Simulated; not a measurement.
# Field-gradient calculation, with input and output: TeH$_{2}$O$_{4}$ (part 1 of 2)

The run: field-gradient calculation of TeH$_{2}$O$_{4}$ (P2₁/c, 14 atoms in the cell). Method and program: DFT, PBE, plane-wave PAW, default files, with spin-orbit coupling.

The structure derives from a Materials Project entry. It belongs to a series of runs on one base structure; here: spin-orbit coupling. Figures and captions count atoms from 1; the log counts them from 0 in places.

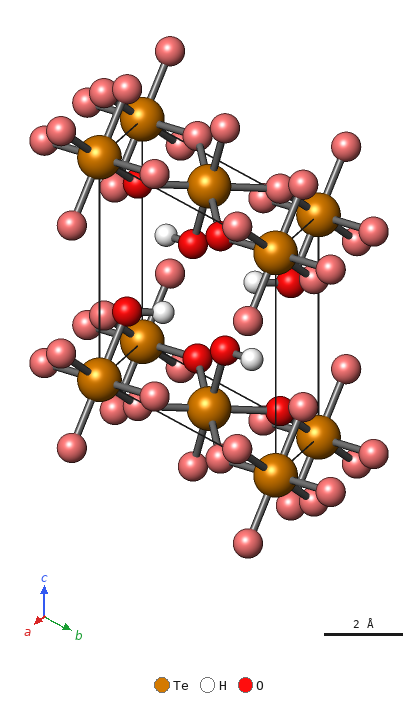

**Figure 1.** The structure (ball-and-stick view of the reduced cell, seen slightly off an axis; neighbours outside the cell are drawn fainter).

Results in brief

```json
{"quantity": "outcome", "value": "converged"}
{"quantity": "space group (tolerance 0.01 Å)", "value": "P2₁/c (14)"}
{"quantity": "electrons treated", "value": "84"}
{"quantity": "free energy", "value": "−18560.5692 eV"}
{"quantity": "Fermi energy", "value": "6.696 eV"}
{"quantity": "gap on the k-point mesh", "value": "2.14 eV"}
{"quantity": "net moment of the cell", "value": "0.00 μB"}
{"quantity": "integrated absolute moment", "value": "0.00 μB"}
{"quantity": "pressure", "value": "8.61 GPa"}
{"quantity": "field gradient V_zz (10²¹ V/m²)", "value": "Te −10.36, Te −10.36, H 3.61, H 3.61, H 3.61, H 3.61, O −13.85, O −13.85 (the first 8 of 14 sites)"}
{"quantity": "largest force (length of the vector)", "value": "0.606 eV/Å"}
{"quantity": "hardware", "value": "1 thread of Arm Neoverse V2, 24 GiB of memory available, shared host"}
{"quantity": "wall time", "value": "2.4 min"}
{"quantity": "peak memory", "value": "1.1 GiB"}
```

Notes

The cell is under a pressure of 8.6 GPa at this level, so it is not at its equilibrium volume.

The input
```yaml
crystal:
  lattice:
    - [5.8949633017, 0.0, 0.0]
    - [0.0, 4.8530742, 0.0]
    - [-2.3025646928, 0.0, 4.6901325479]
  atoms:
    - { symbol: Te, position: [0.0, 0.5, 0.5] }
    - { symbol: Te, position: [0.0, 0.0, 0.0] }
    - { symbol: H, position: [0.60840479, 0.25968267, 0.19800434] }
    - { symbol: H, position: [0.39159521, 0.75968267, 0.30199566] }
    - { symbol: H, position: [0.39159521, 0.74031733, 0.80199566] }
    - { symbol: H, position: [0.60840479, 0.24031733, 0.69800434] }
    - { symbol: O, position: [0.66340187, 0.36497031, 0.3760356] }
    - { symbol: O, position: [0.33659813, 0.86497031, 0.1239644] }
    - { symbol: O, position: [0.33659813, 0.63502969, 0.6239644] }
    - { symbol: O, position: [0.66340187, 0.13502969, 0.8760356] }
    - { symbol: O, position: [0.11069945, 0.18674066, 0.35847899] }
    - { symbol: O, position: [0.88930055, 0.68674066, 0.14152101] }
    - { symbol: O, position: [0.88930055, 0.81325934, 0.64152101] }
    - { symbol: O, position: [0.11069945, 0.31325934, 0.85847899] }
kpoints:
  mp_grid: { grid: [4, 4, 5] }
scf:
  occupations: { method: fermi_dirac, width: 0.02 }
hamiltonian:
  xc: pbe
  pseudopotentials: { kind: paw_fr }
output:
  forces: true
  stress: true
  populations: true
  efg:
    quadrupole_moments_barn: { H: 0.00285783, O: -0.02558 }
    contact_densities: true
magnetization:
  noncollinear: true
  spin_orbit: true
```

Launch command:
```bash
dft run input.yaml --threads 1 --pin off --max-ram 2560MiB --backend cpu --events-out ev --progress --plain --runs-dir out
```

Log
```
Engine: dft, aarch64-unknown-linux-gnu
Pseudopotentials: kind: paw_fr
Pseudopotential: Te, paw_fr, valence charge 16, recommended cutoff 420 eV (normal), Te.paw#standard-fr
Pseudopotential: H, paw_fr, valence charge 1, recommended cutoff 420 eV (normal), H.paw#standard-fr
Pseudopotential: O, paw_fr, valence charge 6, recommended cutoff 420 eV (normal), O.paw#standard-fr
Functional definition: PBE
  parameter kappa = 0.804
  parameter beta = 0.06672455060314922
  exchange = pbe_x(kappa = kappa, mu = beta*pi^2/3)
  correlation = pbe_c(beta = beta)
non-collinear run that drives no moment, with spin-orbit: no starting moment large enough to seed its density (crystal.atoms[].spin), no starting occupations that ask for one, no magnetisation constraint and no magnetic field, so the semilocal B_xc is pinned to zero
Crystal: 14 atoms, lattice volume = 134.179 Å³
Basis set: ecut = 420 eV, 2601 PW (Γ), exchange–correlation on 80×72×72 points (8 copies of the dense FFT grid, shifted against one another)
Bands: 112, of which v1, the nominal top of the filled ones, is band 84 counted from 1 (83 counted from 0)
Symmetry: 4 space group operations + 4 with time reversal
Magnetic group: BNS 14.76 (UNI 83), of the structure as read, at distance tolerance 5.1e-5 Å
k-points: 33 of 80
Projection manifold: j_resolved (fully-relativistic pseudo-atomic orbitals)
Non-local potential: Te, projectors of the file, l = 0: 2, l = 1: 4, l = 2: 4, l = 3: 4
Non-local potential: H, projectors of the file, l = 0: 2, l = 1: 2
Non-local potential: O, projectors of the file, l = 0: 2, l = 1: 4, l = 2: 2
PAW form: soft (Blöchl's): semilocal exchange-correlation on the pseudo side does not see the compensation charge
PAW one-centre angular grid: Te, 590 points (default); XC on 64 Gauss nodes
PAW one-centre angular grid: H, 110 points (default); XC on 64 Gauss nodes
PAW one-centre angular grid: O, 110 points (default); XC on 64 Gauss nodes
Initial density: superposition of atomic densities (chi_scale 0.1, normalization cell, long waves kept (reshape's long-wave potential 0.18 eV rms))
Initial wavefunctions: pseudopotential atomic-orbital guess
Functional: x = pbe(κ = 0.804, μ = 0.2195149727645171), c = pbe(β = 0.06672455060314922)
SCF iter   1: F=—  HF=-18563.623643 eV  |F-HF|=—  |Δ(HF+E_count)|=         —  Δρ=1.11e-1  dr2=1.13e1  dr2_m=0.00e0 (ungated)  ethr=3.10e-3  |M|=0.00e0 ∫|m|=0.00e0 μB  |m|>n=0.0e0 m-floor=0.0e0 τ_xc=0.0e0  β_m=0.30  ⟨swp⟩=6.0  Hψ=8553  notcnv=0  defer=474
preconditioner: auto → Resta (q_TF=auto, 2.523 Å⁻¹)  ε∞=3.3  [insulator: Δε(μ)=2.669 eV  Ē_g=16.972 eV  σ=0.020 eV  W_gap=1.00  n_scr=36 (ndim 8)  ℏωp=25.6 eV  f_vac=0.007  D(μ)=0.00/eV (n_scr^D=0)  ε∞_Penn≈3.3]
spin=Noncollinear: Resta preconditioning applied to the charge; magnetization (m_x, m_y, m_z) channels mix plain (no charge-response kernel on spin).
SCF iter   2: F=—  HF=-18561.286487 eV  |F-HF|=—  |Δ(HF+E_count)|=    2.34e0  Δρ=6.46e-2  dr2=3.29e0  dr2_m=0.00e0 (ungated)  ethr=3.10e-3  |M|=0.00e0 ∫|m|=0.00e0 μB  |m|>n=0.0e0 m-floor=0.0e0 τ_xc=0.0e0  β_m=0.46  ⟨swp⟩=2.2  Hψ=2917  notcnv=0  defer=780
SCF iter   3: F=—  HF=-18560.568676 eV  |F-HF|=—  |Δ(HF+E_count)|=   7.18e-1  Δρ=2.33e-2  dr2=3.34e-1  dr2_m=0.00e0 (ungated)  ethr=3.10e-3  |M|=0.00e0 ∫|m|=0.00e0 μB  |m|>n=0.0e0 m-floor=0.0e0 τ_xc=0.0e0  β_m=0.65  ⟨swp⟩=2.6  Hψ=2676  notcnv=0  defer=780
SCF iter   4: F=—  HF=-18560.561927 eV  |F-HF|=—  |Δ(HF+E_count)|=   6.75e-3  Δρ=2.62e-3  dr2=5.59e-3  dr2_m=0.00e0 (ungated)  ethr=3.98e-4  |M|=0.00e0 ∫|m|=0.00e0 μB  |m|>n=0.0e0 m-floor=0.0e0 τ_xc=0.0e0  β_m=0.73  ⟨swp⟩=3.0  Hψ=3291  notcnv=0  defer=780
SCF iter   5: F=—  HF=-18560.568087 eV  |F-HF|=—  |Δ(HF+E_count)|=   6.16e-3  Δρ=8.64e-4  dr2=7.58e-4  dr2_m=0.00e0 (ungated)  ethr=6.65e-6  |M|=0.00e0 ∫|m|=0.00e0 μB  |m|>n=0.0e0 m-floor=0.0e0 τ_xc=0.0e0  β_m=0.86  ⟨swp⟩=2.0  Hψ=2269  notcnv=0  defer=780
SCF iter   6: F=—  HF=-18560.569153 eV  |F-HF|=—  |Δ(HF+E_count)|=   1.07e-3  Δρ=8.50e-4  dr2=7.70e-4  dr2_m=0.00e0 (ungated)  ethr=9.02e-7  |M|=0.00e0 ∫|m|=0.00e0 μB  |m|>n=0.0e0 m-floor=0.0e0 τ_xc=0.0e0  β_m=0.68  ⟨swp⟩=2.2  Hψ=2585  notcnv=0  defer=780
SCF iter   7: F=—  HF=-18560.569064 eV  |F-HF|=—  |Δ(HF+E_count)|=   8.92e-5  Δρ=9.18e-5  dr2=7.55e-6  dr2_m=0.00e0 (ungated)  ethr=9.02e-7  |M|=0.00e0 ∫|m|=0.00e0 μB  |m|>n=0.0e0 m-floor=0.0e0 τ_xc=0.0e0  β_m=0.84  ⟨swp⟩=2.2  Hψ=2576  notcnv=0  defer=780
SCF iter   8: F=—  HF=-18560.569197 eV  |F-HF|=—  |Δ(HF+E_count)|=   1.34e-4  Δρ=2.62e-5  dr2=7.45e-7  dr2_m=0.00e0 (ungated)  ethr=8.99e-9  |M|=0.00e0 ∫|m|=0.00e0 μB  |m|>n=0.0e0 m-floor=0.0e0 τ_xc=0.0e0  β_m=0.92  ⟨swp⟩=3.1  Hψ=2944  notcnv=0  defer=780
SCF iter   9: F=-18560.569199 eV  HF=-18560.569199 eV  |F-HF|=2.23e-8  |Δ(HF+E_count)|=   1.29e-6  Δρ=4.52e-6  dr2=2.61e-8  dr2_m=0.00e0 (ungated)  ethr=1.19e-10  |M|=0.00e0 ∫|m|=0.00e0 μB  |m|>n=0.0e0 m-floor=0.0e0 τ_xc=0.0e0  ⟨swp⟩=16.0  Hψ=11939  notcnv=0
SCF 1 converged in 9 iterations: F = -18560.569199 eV  dr2 = 2.61e-8
  greatest PAW one-centre occupation: 0.998 electrons in one spin orbital (limit 2), on the Te atom at site 1 (counted from 0), in its partial waves of l = 2
```

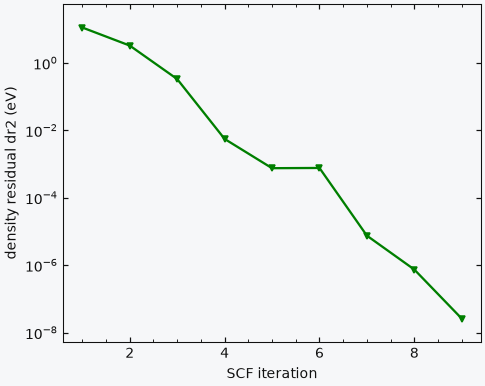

**Figure 2.** Convergence of the self-consistent field: density residual dr2 against the SCF iteration. The residual falls almost steadily, with no more than small rises.

```
SCF converged after 9 iterations
Magnetization: |M| = 0.0000 μB,  M = (+0.0000, +0.0000, +0.0000) μB
Absolute magnetization: 0.0000 μB (∫|m|)
  site 0: m = (+0.0000, +0.0000, +0.0000) μB, |m| = 0.0000 μB  (R = 0.79 Å)
  site 1: m = (+0.0000, +0.0000, +0.0000) μB, |m| = 0.0000 μB  (R = 0.79 Å)
  site 2: m = (+0.0000, +0.0000, +0.0000) μB, |m| = 0.0000 μB  (R = 0.41 Å)
  site 3: m = (+0.0000, +0.0000, +0.0000) μB, |m| = 0.0000 μB  (R = 0.41 Å)
  site 4: m = (+0.0000, +0.0000, +0.0000) μB, |m| = 0.0000 μB  (R = 0.41 Å)
  site 5: m = (+0.0000, +0.0000, +0.0000) μB, |m| = 0.0000 μB  (R = 0.41 Å)
  site 6: m = (+0.0000, +0.0000, +0.0000) μB, |m| = 0.0000 μB  (R = 0.41 Å)
  site 7: m = (+0.0000, +0.0000, +0.0000) μB, |m| = 0.0000 μB  (R = 0.41 Å)
  site 8: m = (+0.0000, +0.0000, +0.0000) μB, |m| = 0.0000 μB  (R = 0.41 Å)
  site 9: m = (+0.0000, +0.0000, +0.0000) μB, |m| = 0.0000 μB  (R = 0.41 Å)
  site 10: m = (+0.0000, +0.0000, +0.0000) μB, |m| = 0.0000 μB  (R = 0.79 Å)
  site 11: m = (+0.0000, +0.0000, +0.0000) μB, |m| = 0.0000 μB  (R = 0.79 Å)
  site 12: m = (+0.0000, +0.0000, +0.0000) μB, |m| = 0.0000 μB  (R = 0.79 Å)
  site 13: m = (+0.0000, +0.0000, +0.0000) μB, |m| = 0.0000 μB  (R = 0.79 Å)
Free energy (F): -18560.569199 eV
Harris-Foulkes:  -18560.569199 eV  (|F-HF|=2.23e-8)
Internal energy: -18560.569199 eV  (E = F + TS)
E sigma→0 (E₀):  -18560.569199 eV
Fermi energy:    6.696103 eV
--- Per-component energies (eV) ---
  E_band       = -746.698584
  E_kinetic    = 1835.213139
  E_local      = -6460.032286  (includes V_loc(G=0)·N_el)
  E_nonlocal   = -223.155381
  E_hartree    = 3088.795910
  E_xc         = -872.732710
  E_vxc        = -1006.358335  (∫ρ·V_xc dr)
  E_paw        = -10612.767246  (= ΣΔE_a)
  E_vpaw       = -1069.970238  (= ΣTr[D̂ρ^β])
  E_aug_tail   = 0.015170  (compensation charges beyond the density's cutoff)
  E_ewald      = -5315.905793
  E_smearing   = -0.000000  (= −TS)
  E_closure    = 0.000000  (closes the sum)
  Σ components = -18560.569199   (vs F -18560.569199, Δ=0.00e0)
--- Forces (eV/Å), atoms counted from 1 ---
  atom   1  Te     0.00000000     0.00000000     0.00000000
  atom   2  Te     0.00000000    -0.00000000     0.00000000
  atom   3  H      0.05874632    -0.12290415    -0.22217119
  atom   4  H     -0.05874632    -0.12290415     0.22217119
  atom   5  H     -0.05874632     0.12290415     0.22217119
  atom   6  H      0.05874632     0.12290415    -0.22217119
  atom   7  O     -0.60365014    -0.04116767     0.03461813
  atom   8  O      0.60365014    -0.04116767    -0.03461813
  atom   9  O      0.60365014     0.04116767    -0.03461813
  atom  10  O     -0.60365014     0.04116767     0.03461813
  atom  11  O      0.27531466    -0.16788514     0.33787965
  atom  12  O     -0.27531466    -0.16788514    -0.33787965
  atom  13  O     -0.27531466     0.16788514    -0.33787965
  atom  14  O      0.27531466     0.16788514     0.33787965
  max |Σ_I F_I| component: 1.11e-16 eV/Å
--- Stress (GPa, compression-positive) ---
        8.761044       0.000000       0.141799
        0.000000       8.252919      -0.000000
        0.141799      -0.000000       8.811539
  P = ⅓ Tr σ = 8.6085 GPa (86.085 kbar)
```
